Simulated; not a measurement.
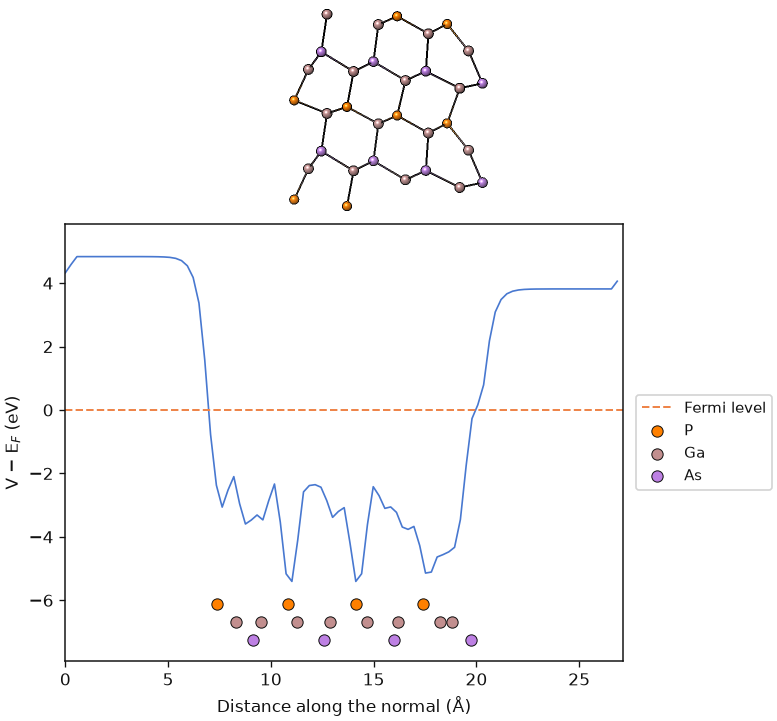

Plane-averaged electrostatic potential energy of an electron across the slab; circles at the bottom mark the heights of the atoms (positions after relaxation). The structure is drawn too.

This input was run:

```
crystal:
  lattice:
    - [3.9221596238, 0.0, 0.0]
    - [-1.9610798119, 6.5078762623, 0.0]
    - [0.0, 0.0, 27.1339429785]
  atoms:
    - { symbol: P, position: [0.4546874087, 0.9093748173, 0.276406566] }
    - { symbol: Ga, position: [0.2764522455, 0.5529044909, 0.2915115184] }
    - { symbol: As, position: [0.7269466813, 0.4538933626, 0.3380806425] }
    - { symbol: Ga, position: [0.5417711579, 0.0835423158, 0.3537737719] }
    - { symbol: P, position: [9.01388e-05, 0.0001802776, 0.3996797867] }
    - { symbol: Ga, position: [0.8218549756, 0.6437099512, 0.4147847392] }
    - { symbol: As, position: [0.2723494114, 0.5446988229, 0.4613538632] }
    - { symbol: Ga, position: [0.087173888, 0.174347776, 0.4770469926] }
    - { symbol: P, position: [0.5454928689, 0.0909857379, 0.5229530074] }
    - { symbol: Ga, position: [0.3672577057, 0.7345154115, 0.5380579599] }
    - { symbol: As, position: [0.8177521416, 0.6355042831, 0.5846270839] }
    - { symbol: Ga, position: [0.6325766182, 0.2651532363, 0.6003202133] }
    - { symbol: P, position: [0.0908955991, 0.1817911981, 0.6462262281] }
    - { symbol: Ga, position: [0.9126604359, 0.8253208717, 0.6613311806] }
    - { symbol: As, position: [0.3631548717, 0.7263097434, 0.7079003046] }
    - { symbol: Ga, position: [0.1779793483, 0.3559586966, 0.723593434] }
basis:
  ecutwfc: 420
kpoints:
  mp_grid: { grid: [7, 4, 1] }
hamiltonian:
  xc: pbesol
scf:
  occupations: { method: gaussian, width: 0.05 }
output:
  forces: true
  eigenvalues: true
  write_density: true
  write_potential: true
  elf: true
  volumetric_format: npy
relax:
  adjacent_minimum: "off"
  f_tol: 0.02
  max_steps: 60
efield:
  axis: 3
  dipole_correction: true
  ramp_width: 0.04
```

Run as:
```bash
dft run input.yaml --threads 2 --pin off --max-ram 5120MiB --backend cpu --events-out ev --progress --plain --runs-dir out
```

Question: What is the work function?

Answer: The work function is 3.82 eV at the right face and 4.84 eV at the left.

Question: Do the two faces differ, and what does that say about the slab's dipole?

Answer: The vacuum level is 1.02 eV higher at the left than at the right, so the slab carries a dipole along its normal; the ramp in the vacuum, at or near the edge of the plot, is the dipole correction that keeps each side flat.

Run time: the PBEsol relaxation behind this (16 atoms in its input) needed 16 min on 2 threads of Intel Xeon Platinum 8488C (Sapphire Rapids), with a peak memory of 1.8 GiB. The host was shared, so the time is rough. The program was a development build.
